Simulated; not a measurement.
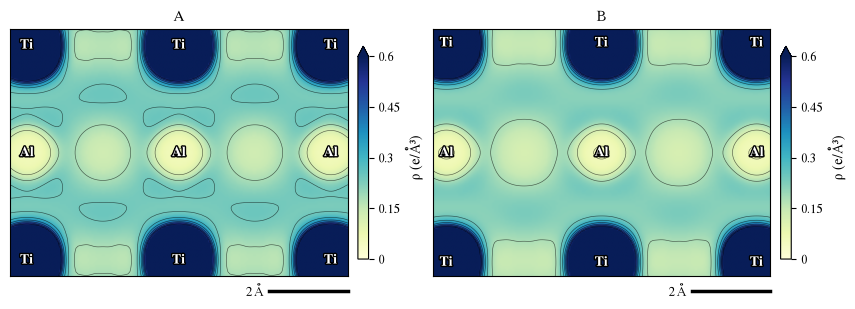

TiAl3. The valence electron density of two cells that differ in size, on the (101) plane of each (indices in the axes of the calculation cell), at one length scale and on one colour scale: B has 15.5 Å³ an atom and A 14.5.

The calculation used DFT r2SCAN, scalar-relativistic, plane waves, PAW.

> What does the compression do to the bonding and the properties?

From the larger cell to the smaller, the shortest Ti–Al contact goes from 2.80 to 2.74 Å, and the density at its midpoint from 0.21 to 0.23 e/Å³; the pressure goes from 0.0 to 8 GPa.

Timing: of two timed runs behind this (r2SCAN single point), the shorter took 4 s of wall time and the longer 23 s, on one thread of Intel Xeon 6975P-C (Granite Rapids). Shared hosts; development build.
